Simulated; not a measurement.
MoS₂: single-point calculation

The run: single-point calculation of MoS₂ (9 atoms in the cell). Method and program: DFT PBE+D3(BJ), scalar-relativistic, plane waves, PAW, no spin polarisation.

The structure derives from an entry of the Crystallography Open Database. Figures and captions count atoms from 1; the log counts them from 0 in places.

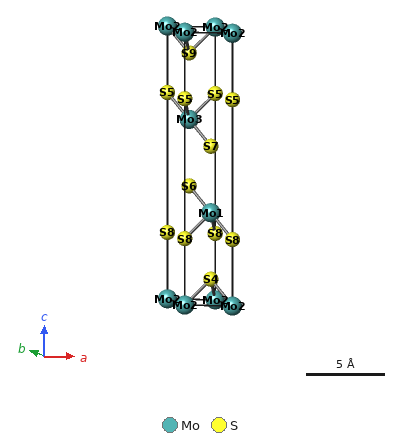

Figure 1. The structure as given in the input (ball-and-stick view of the cell of the calculation, set on other vectors, seen slightly off an axis; atoms are numbered from 1 in the order of the input). Near neighbours in the crystal (not all of them lie inside the picture): Mo has 6 S at 2.42 Å; S has 3 Mo at 2.42 Å.

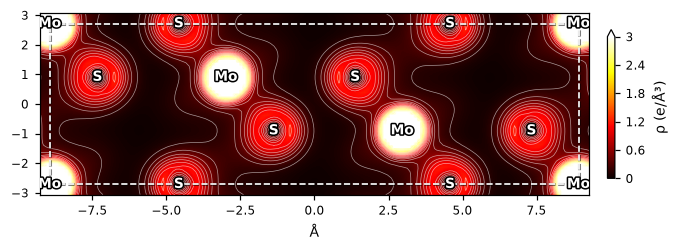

Figure 2. Valence charge density (pseudo) on the (110) plane of the conventional cell. The plane passes through Mo and S nuclei. Mo–S (2.42 Å): the density is about 0.56 e/Å³ at the midpoint. Away from the nuclei the density in this plane falls to 0.02 e/Å³ at its lowest. In a PAW calculation such maps are meaningful between the atoms, not at the nuclei.

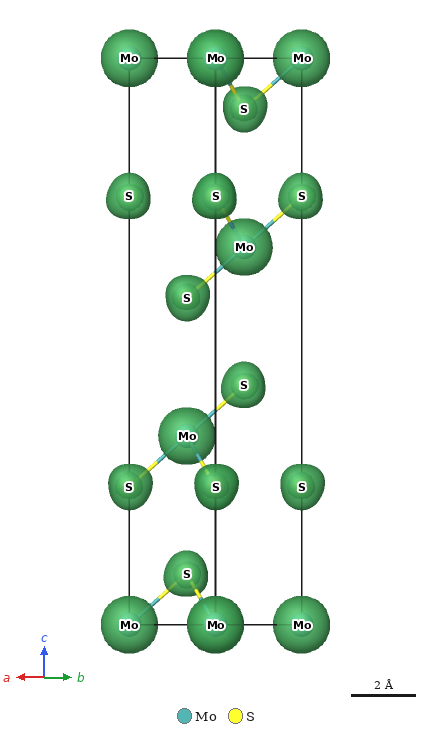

Figure 3. Isosurface of the valence pseudo-density at 1 e/Å³ (green), seen along [110]. Sticks mark near contacts. The outline is the cell set on symmetry axes. At this value the density breaks into separate islands; it holds about 45 % of the electrons treated as valence (semicore included). It is pinched off along the Mo–S (2.42 Å) contacts. On the grid the lowest density along these lines, outside the cores, is 0.56 e/Å³ (Mo–S, 2.42 Å).

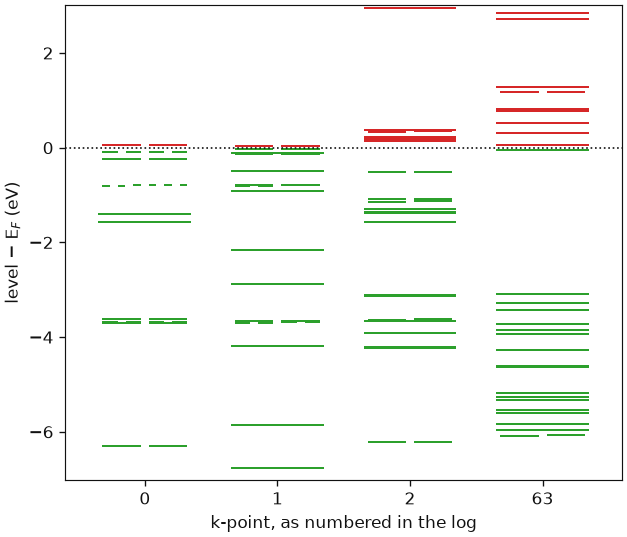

Figure 4. Kohn–Sham levels near the Fermi level (dotted) at the few k-points that the log prints; levels within 0.02 eV of each other stand side by side. The system is metallic on the full mesh.

The input that produced these results follows, with the program's output.

The input
```yaml
crystal:
  lattice:
    - [-3.1342106946, 0.0, 0.0]
    - [-1.5671053473, -2.7143060823, 0.0]
    - [0.0, 0.0, 17.8635570258]
  atoms:
    - { symbol: Mo, position: [0.6666666667, 0.6666666667, 0.3333333333] }
    - { symbol: Mo, position: [1.0, 0.0, 0.0] }
    - { symbol: Mo, position: [0.3333333333, 0.3333333333, 0.6666666667] }
    - { symbol: S, position: [0.6666666667, 0.6666666667, 0.0897089552] }
    - { symbol: S, position: [0.0, 1.0, 0.7563756219] }
    - { symbol: S, position: [0.3333333333, 0.3333333333, 0.4230422885] }
    - { symbol: S, position: [0.6666666667, 0.6666666667, 0.5769577115] }
    - { symbol: S, position: [1.0, 0.0, 0.2436243781] }
    - { symbol: S, position: [0.3333333333, 0.3333333333, 0.9102910448] }
basis:
  ecutwfc: 420
kpoints:
  mp_grid: { grid: [14, 14, 3] }
hamiltonian:
  xc: pbe
  dispersion: d3bj
scf:
  occupations: { method: gaussian, width: 0.15 }
output:
  forces: true
  stress: true
  eigenvalues: true
  write_density: true
  write_potential: true
  elf: true
  volumetric_format: npy
```

Launch command:
```bash
dft run input.yaml --threads 4 --pin off --max-ram 8192MiB --backend cpu --events-out ev --progress --plain --runs-dir out
```

The program's output
```
Engine: dft, x86_64-unknown-linux-gnu
Pseudopotentials: kind: paw
Pseudopotential: Mo, paw, valence charge 14, recommended cutoff 420 eV (normal), Mo.paw
Pseudopotential: S, paw, valence charge 6, recommended cutoff 420 eV (normal), S.paw
Functional definition: PBE
  parameter kappa = 0.804
  parameter beta = 0.06672455060314922
  exchange = pbe_x(kappa = kappa, mu = beta*pi^2/3)
  correlation = pbe_c(beta = beta)
Crystal: 9 atoms, lattice volume = 151.969 Å³
Basis set: ecut = 420 eV, 2975 PW (Γ), exchange–correlation on 48×48×240 points (8 copies of the dense FFT grid, shifted against one another)
Bands: 48, of which v1, the nominal top of the filled ones, is band 39 counted from 1 (38 counted from 0)
Symmetry: 36 space group operations
Space group: R-3m (ITA 166), of the structure as read, at distance tolerance 5.3e-5 Å
k-points: 64 of 588
Non-local potential: Mo, projectors of the file, l = 0: 3, l = 1: 2, l = 2: 2, l = 3: 1
Non-local potential: S, projectors of the file, l = 0: 2, l = 1: 2, l = 2: 2
PAW form: soft (Blöchl's): semilocal exchange-correlation on the pseudo side does not see the compensation charge
PAW one-centre angular grid: Mo, 590 points (default); XC on 64 Gauss nodes
PAW one-centre angular grid: S, 110 points (default); XC on 64 Gauss nodes
Initial density: superposition of atomic densities (neutral atoms: chi_scale 0, normalization atom), corrected by the library's trained network
Initial wavefunctions: pseudopotential atomic-orbital guess
Functional: x = pbe(κ = 0.804, μ = 0.2195149727645171), c = pbe(β = 0.06672455060314922)
SCF iter   1: F=—  HF=-20289.815912 eV  |F-HF|=—  |Δ(HF+E_count)|=         —  Δρ=5.08e-3  dr2=9.69e-2  ethr=1.77e-3  ⟨swp⟩=5.8  Hψ=11548  notcnv=0
preconditioner: auto → Kerker (q_TF=auto, 2.441 Å⁻¹)  [metal: Δε(μ)=0.027 eV  Ē_g=7.500 eV  σ=0.150 eV  W_gap=0.10  n_scr=42 (ndim 8)  ℏωp=22.1 eV  f_vac=0.002  D(μ)=2.49/eV (n_scr^D=8)]
SCF iter   2: F=—  HF=-20289.809203 eV  |F-HF|=—  |Δ(HF+E_count)|=   6.71e-3  Δρ=2.63e-3  dr2=3.07e-2  ethr=1.24e-4  ⟨swp⟩=1.1  Hψ=3594  notcnv=0
SCF iter   3: F=—  HF=-20289.806734 eV  |F-HF|=—  |Δ(HF+E_count)|=   2.47e-3  Δρ=4.77e-4  dr2=1.43e-3  ethr=3.94e-5  ⟨swp⟩=2.7  Hψ=4220  notcnv=0
SCF iter   4: F=—  HF=-20289.806503 eV  |F-HF|=—  |Δ(HF+E_count)|=   2.31e-4  Δρ=1.71e-4  dr2=5.49e-5  ethr=1.84e-6  ⟨swp⟩=2.0  Hψ=4312  notcnv=0
SCF iter   5: F=—  HF=-20289.806455 eV  |F-HF|=—  |Δ(HF+E_count)|=   4.83e-5  Δρ=4.74e-5  dr2=7.19e-6  ethr=7.04e-8  ⟨swp⟩=2.0  Hψ=4507  notcnv=0
SCF iter   6: F=—  HF=-20289.806459 eV  |F-HF|=—  |Δ(HF+E_count)|=   4.21e-6  Δρ=1.45e-5  dr2=3.57e-7  ethr=9.22e-9  ⟨swp⟩=2.0  Hψ=4602  notcnv=0
SCF iter   7: F=-20289.806460 eV  HF=-20289.806460 eV  |F-HF|=1.89e-8  |Δ(HF+E_count)|=   4.65e-7  Δρ=2.97e-6  dr2=1.31e-8  ethr=1.28e-10  ⟨swp⟩=13.2  Hψ=22913  notcnv=0
SCF 1 converged in 7 iterations: F = -20289.806460 eV  dr2 = 1.31e-8
  greatest PAW one-centre occupation: 0.998 electrons in one spin orbital (limit 2), on the Mo atom at site 2 (counted from 0), in its partial waves of l = 0
SCF converged after 7 iterations
Free energy (F): -20289.806460 eV
Harris-Foulkes:  -20289.806460 eV  (|F-HF|=1.89e-8)
Internal energy: -20289.778834 eV  (E = F + TS)
E sigma→0 (E₀):  -20289.792647 eV
Entropy (-TS):   -0.027626 eV (-3.070 meV/atom)
Fermi energy:    11.987809 eV
--- Per-component energies (eV) ---
  E_band       = -394.872468
  E_kinetic    = 1969.890234
  E_local      = -5300.741610  (includes V_loc(G=0)·N_el)
  E_nonlocal   = 598.888809
  E_hartree    = 2006.536041
  E_xc         = -1135.762824
  E_vxc        = -1215.519784  (∫ρ·V_xc dr)
  E_paw        = -13204.895157  (= ΣΔE_a)
  E_vpaw       = -460.464483  (= ΣTr[D̂ρ^β])
  E_aug_tail   = 0.000133  (compensation charges beyond the density's cutoff)
  E_ewald      = -5219.645102
  E_disp       = -4.049358  (pairwise vdW)
  E_smearing   = -0.027626  (= −TS)
  E_closure    = -0.000000  (closes the sum)
  Σ components = -20289.806460   (vs F -20289.806460, Δ=0.00e0)
--- Forces (eV/Å), atoms counted from 1 ---
  atom   1  Mo    -0.00000000    -0.00000000     0.00000000
  atom   2  Mo    -0.00000000     0.00000000     0.00000000
  atom   3  Mo    -0.00000000     0.00000000     0.00000000
  atom   4  S     -0.00000000    -0.00000000    -0.00770154
  atom   5  S     -0.00000000    -0.00000000    -0.00770154
  atom   6  S     -0.00000000    -0.00000000    -0.00770154
  atom   7  S     -0.00000000     0.00000000     0.00770154
  atom   8  S      0.00000000     0.00000000     0.00770154
  atom   9  S      0.00000000     0.00000000     0.00770154
  max |Σ_I F_I| component: 3.85e-18 eV/Å
--- Stress (GPa, compression-positive) ---
        0.024221       0.000000       0.000000
        0.000000       0.024221       0.000000
        0.000000       0.000000       0.019876
  P = ⅓ Tr σ = 0.0228 GPa (0.228 kbar)
--- Band table (eV; the first three rows and the last of 64) ---
  k-point 0: bands = ["-49.6966", "-49.6966", "-49.6966", "-23.7921", "-23.7921", "-23.7919", "-23.6308", "-23.6308", "-23.6308", "-23.6308", "-23.6308", "-23.6308", "-3.2463", "-2.9468", "-2.9468", "-1.9966", "-1.9966", "-1.5122", "4.7736", "5.6900", "5.6900", "8.2881", "8.2881", "8.3146", "8.3146", "8.3146", "8.3146", "8.3726", "8.3726", "10.4292", "10.5890", "11.1851", "11.1851", "11.2007", "11.2007", "11.2007", "11.2007", "11.7513", "11.7513", "11.9014", "11.9014", "11.9014", "11.9014", "12.0548", "12.0548", "15.1608", "15.1608", "15.3167"]
  k-point 1: bands = ["-49.6966", "-49.6966", "-49.6966", "-23.7921", "-23.7920", "-23.7920", "-23.6308", "-23.6308", "-23.6308", "-23.6308", "-23.6308", "-23.6308", "-3.2102", "-3.1056", "-2.7842", "-2.2092", "-1.7578", "-1.5788", "4.8917", "5.2211", "6.1357", "7.8010", "8.2922", "8.2922", "8.3026", "8.3026", "8.3225", "8.3225", "9.1008", "9.8328", "11.0734", "11.1870", "11.1870", "11.1926", "11.1926", "11.2073", "11.2073", "11.4868", "11.8559", "11.8559", "11.8771", "11.9704", "11.9704", "12.0308", "12.0308", "15.1854", "15.1854", "15.2471"]
  k-point 2: bands = ["-49.6944", "-49.6944", "-49.6944", "-23.7878", "-23.7878", "-23.7877", "-23.6526", "-23.6526", "-23.6526", "-23.6358", "-23.6358", "-23.6358", "-3.1618", "-2.8664", "-2.8647", "-1.9598", "-1.9573", "-1.4899", "4.8832", "5.7690", "5.7797", "7.7576", "7.7779", "8.0685", "8.3332", "8.3597", "8.3681", "8.8624", "8.8838", "10.4084", "10.6008", "10.6402", "10.6993", "10.8417", "10.8554", "10.8958", "10.9102", "11.4724", "11.4783", "12.1195", "12.1739", "12.2222", "12.3233", "12.3382", "12.3582", "14.9306", "15.0008", "15.0955"]
  k-point 63: bands = ["-49.6457", "-49.6457", "-49.6457", "-23.9581", "-23.9581", "-23.9581", "-23.8929", "-23.8929", "-23.8929", "-23.6949", "-23.6949", "-23.6949", "-0.8592", "-0.8326", "-0.8140", "-0.6990", "-0.6806", "-0.6544", "5.9012", "5.9176", "6.0211", "6.1462", "6.3747", "6.4576", "6.6648", "6.7284", "6.8049", "7.3507", "7.3780", "7.7226", "8.0561", "8.1414", "8.2543", "8.5573", "8.7150", "8.8915", "11.9414", "12.0401", "12.2927", "12.5153", "12.7603", "12.8062", "13.1609", "13.1735", "13.2626", "14.7101", "14.8252", "15.0617"]
```

Results in brief

- outcome: converged
- space group (tolerance 0.01 Å): R-3m (166)
- electrons treated: 78
- free energy: −20289.8065 eV
- Fermi energy: 11.988 eV
- gap on the k-point mesh: none (metallic)
- pressure: 0.02 GPa
- largest force (length of the vector): 0.008 eV/Å
- hardware: 4 threads of Intel Xeon @ 2.70GHz, 189 GiB of memory available, shared host
- wall time: 9.9 s (CPU time 36 s)
- peak memory: 0.74 GiB
